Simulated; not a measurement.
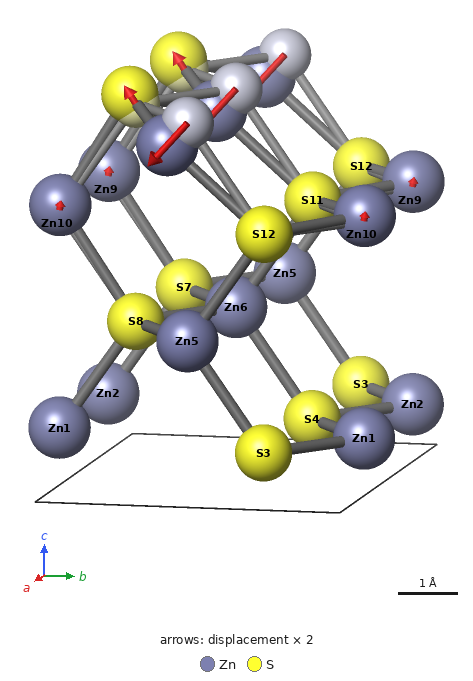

This is a constrained relaxation of a slab of composition ZnS (cut from the F-43m phase). The starting structure is drawn faded, the final one solid; red arrows show the displacements, 2 times their true length.

A ball-and-stick model of the cell of the calculation, outlined in the plane, without the vacuum (origin shifted), seen slightly off an axis.

Case: clean slab, lower planes held. The slab is the (1 1 0) face of ZnS. 8 atoms are held fixed.

These are results of an electronic-structure code, DFT PBE+D3(BJ), scalar-relativistic, plane waves, PAW, not measurements. (plane-wave cutoff 420 eV; k-point mesh 2 × 3 × 1; occupations gaussian; smearing width 0.05 eV; no spin polarisation; dipole correction; atoms relaxed in a fixed cell; force threshold 0.03 eV/Å; at most 70 steps)

Atoms of which element are displaced furthest, and by how much?

Zinc: up to 0.53 Å, against 0.19 Å for sulfur.

Describe the change and its energy.

The energy falls by 0.877 eV per cell of the calculation in 4 geometry steps. Largest force component left free by the constraints: 1.1 eV/Å at the start, 0.014 eV/Å at the end. The largest moves, 0.53 Å, are those of Zn atoms. Largest moves by element: Zn 0.53 Å, S 0.19 Å. The cell doesn't change. Some distances before and after: S–Zn 2.328 → 2.259 Å, S–Zn 2.328 → 2.389 Å, S–Zn 2.328 → 2.345 Å, S–Zn 2.328 → 2.323 Å. Bond angles that change, for instance: Zn–S–Zn 109.5° → 92.8°, Zn–S–Zn 109.5° → 95.9°, S–Zn–S 109.5° → 121.6°. Cost: 42 s on 4 threads of AMD EPYC 9R14 (Zen 4) (shared host), peak memory 1.5 GiB.
